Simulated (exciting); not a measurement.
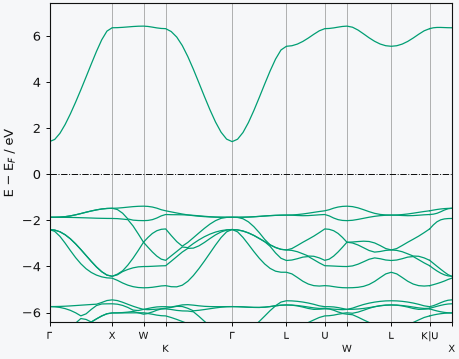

Band structure. Energies are counted from the Fermi level.

### Which system does the plot belong to?
A. AlB2-type MgB2, space group P6/mmm (No. 191), 3 atoms in the cell (a = 3.085 Å, c = 3.523 Å (hexagonal axes)); PBE
B. fluorite-type CdF2, space group Fm-3m (No. 225), 3 atoms in the primitive cell (cubic a = 5.388 Å); LDA
C. AlB2-type HfB2, space group P6/mmm, 3 atoms in the cell (a = 3.140 Å, c = 3.480 Å (hexagonal axes)); LDA

B. The bands leave a gap. The gap along this path is 2.80 eV and indirect, from the valence-band top at W to the conduction-band bottom at Γ; the smallest direct gap is 3.28 eV, at Γ. At X the top valence band lies only 0.09 eV lower. The top valence level at W is a single band, not degenerate (spin aside). The top valence band spans 0.5 eV and the lowest conduction band 5.0 eV. A face-centred cubic lattice: the path Γ–X–W–K–Γ–L–U–W–L–K|U–X runs through the special points of its Brillouin zone.

exciting sodium; LDA, all-electron LAPW+lo, shipped species files, valence relativity iora*, no spin polarisation, no spin-orbit coupling, 9×9×9 k mesh, Fermi-Dirac smearing of 0.05 eV.

LDA, GGA and most meta-GGA functionals understate gaps.

Wall-clock times with 3 atoms in the input: PBE band structure, 3.9 min; LDA band structure (2 runs), 5.7 to 7.2 min each. They ran on one thread of various Arm Neoverse and Intel Xeon processors. Launch command: `OMP_NUM_THREADS=1 exciting_smp`. Each time covers all that its run computed. The hosts were shared with other jobs, which can slow a run.
